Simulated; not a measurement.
A series of calculations on MoS₂

Part 1: Relaxation

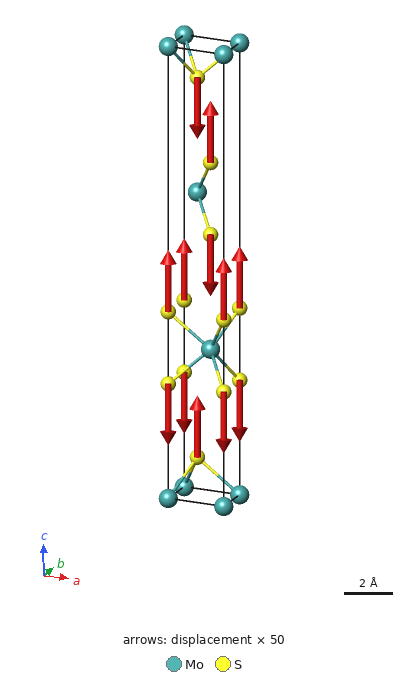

A relaxation of solid MoS2 (set up in R3m). The starting structure is drawn; red arrows show the displacements (the part carried along by the change of the cell is left out), magnified 50 times.

The picture is a ball-and-stick view of the conventional cell (3 times the calculation's cell), seen slightly off an axis. Lengths and directions refer to the drawn axes.

Computed with DFT PBEsol, scalar-relativistic, plane waves, PAW. (plane-wave cutoff 420 eV; k-point mesh 12 × 12 × 12; occupations gaussian; smearing width 0.02 eV; no spin polarisation; cell and atoms relaxed; force threshold 0.005 eV/Å; at most 80 steps)

### Which element moves most?

Sulfur: up to 0.053 Å, against 0.000 Å for molybdenum.

### Describe the change and its energy.

Over 5 accepted moves (7 points after the start) the energy falls by 6.7 meV per atom. The largest force component goes from 0.14 to 0.0009 eV/Å. Pressure: −3.14 GPa at the start and 0.00 GPa at the end. The line search rejected the trial step at point 1 of the run, counted from 0. The SCF was repeated once at an unchanged geometry on a basis and grid sized afresh for the cell, which shifted the energy by 0.1 meV per atom at most. The largest moves relative to the cell, 0.053 Å, are those of S atoms. Mo stays in place. The volume changes by −5.5 %, with a = b 3.184 → 3.143 Å (−1.3 %), c 19.446 → 18.855 Å (−3.0 %). Near-neighbour distances that change, for instance: Mo–S 2.406 → 2.392 Å. The space group stays R3m (No. 160). Cost: 2.3 min on 1 thread of Intel(R) Xeon(R) Platinum 8375C CPU @ 2.90GHz (Ice Lake), with other jobs on the host, peak memory 0.56 GiB.

Part 2: Relaxation

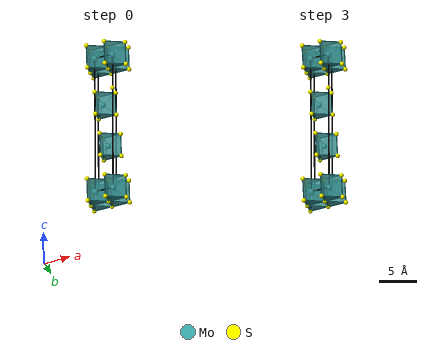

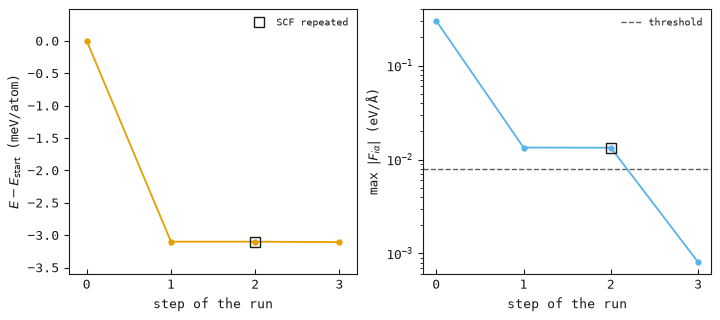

First and last geometry of a relaxation of crystalline MoS2 (set up in P1), with the history of the run. Style: polyhedral. Shown: the cell of the calculation, from a free direction.

Case: shear of c along a, cell held, atoms relaxed: +6.0 %.

Theory: DFT PBEsol, scalar-relativistic, plane waves, PAW.

The input:
```yaml
crystal:
  lattice:
    - [3.1430697402, 0.0, 0.0]
    - [-1.5715348701, 2.7219782409, 0.0]
    - [1.1313107078, 0.0, 18.8551784641]
  atoms:
    - { symbol: Mo, position: [7.7281e-06, 2.84942e-05, 0.0002309363] }
    - { symbol: Mo, position: [0.6666743948, 0.3333618276, 0.3335642697] }
    - { symbol: Mo, position: [0.3333410615, 0.6666951609, 0.666897603] }
    - { symbol: S, position: [0.3524324609, 0.6667951454, 0.2509325383] }
    - { symbol: S, position: [0.647559811, 0.3331763603, 0.0828355254] }
    - { symbol: S, position: [0.0190991275, 0.0001284788, 0.5842658716] }
    - { symbol: S, position: [0.3142264777, 0.6665096936, 0.4161688587] }
    - { symbol: S, position: [0.6857657942, 0.3334618121, 0.9175992049] }
    - { symbol: S, position: [-0.0191068557, -0.0001569731, 0.7495021921] }
basis:
  ecutwfc: 420
kpoints:
  mp_grid: { grid: [12, 12, 2] }
hamiltonian:
  xc: pbesol
scf:
  occupations: { method: gaussian, width: 0.02 }
output:
  forces: true
  stress: true
  eigenvalues: true
relax:
  adjacent_minimum: "off"
  f_tol: 0.008
  max_steps: 40
```

Launched with:
```bash
dft run input.yaml --threads 1 --pin off --max-ram 2560MiB --backend cpu --events-out ev --progress --plain --runs-dir out
```

What do the curves and the structures tell?

Answer. It converged. After 2 accepted moves (3 points after the start) the energy has fallen by 3.1 meV per atom. Largest force component: 0.3 eV/Å at the start, 0.00081 eV/Å at the end. 1 step only repeated the SCF at the same geometry. The largest moves, 0.031 Å, are those of S4, S5, S6, S7, S8 and S9. S7 goes along −a. Mo stays in place. The cell stays as it was. Near-neighbour distances that change, for instance: Mo1–S5 2.413 → 2.393 Å, Mo1–S5 (another image) 2.369 → 2.389 Å. The space group stays P1 (No. 1).

| step | E − E(0), meV/atom | largest force component, eV/Å | note |
| --- | --- | --- | --- |
| 0 | 0.00 | 0.3002 |  |
| 1 | -3.10 | 0.0134 |  |
| 2 | -3.10 | 0.0134 | same geometry, SCF repeated |
| 3 | -3.11 | 0.0008 |  |

Limits of the set-up: layers or molecules are held without a dispersion correction, so any spacing between them is unreliable.

Part 3: Series

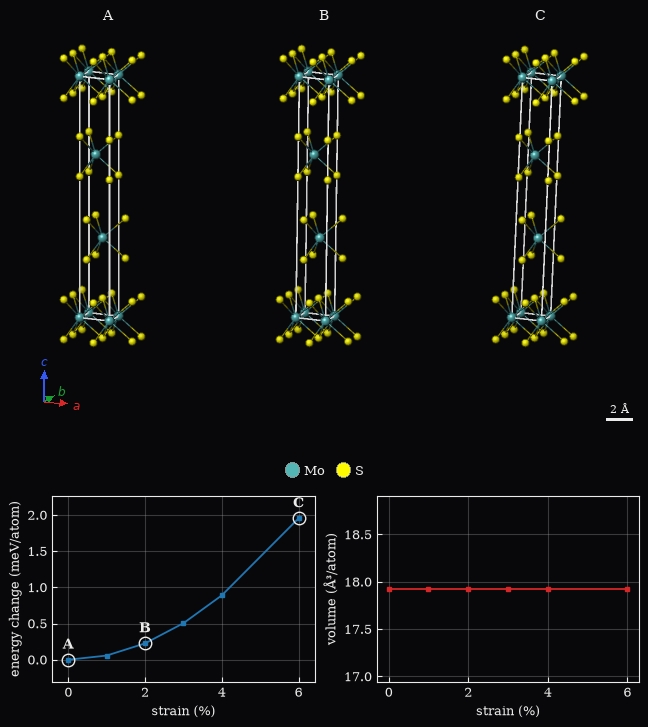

Members of a series of calculations on solid MoS2 (set up in R3m), marked on the first curve. Style: ball-and-stick. Shown: the cell of the calculation, slightly off an axis.

Level of theory: DFT PBEsol, scalar-relativistic, plane waves, PAW. Set-up: plane-wave cutoff 420 eV; k-point mesh 12 × 12 × 2; occupations gaussian; smearing width 0.02 eV; no spin polarisation.

Which kind of strain is it, and how does the structure respond?

Answer. Shear of c along a, cell held, atoms relaxed. A (strain 0.0 %): energy change 0.0 meV/atom, volume 17.92 Å³ per atom. B (strain 2.0 %): energy change 0.2 meV/atom, volume 17.92 Å³ per atom. C (strain 6.0 %): energy change 2.0 meV/atom, volume 17.92 Å³ per atom. The rest compares A with C. The drawn cell changes at constant volume: a = b unchanged at 3.143 Å, c 18.855 → 18.889 Å (+0.2 %), α 90.0° → 91.7°, β 90.0° → 86.6°. 

Limits of the set-up: layers or molecules are held without a dispersion correction, so any spacing between them is unreliable.
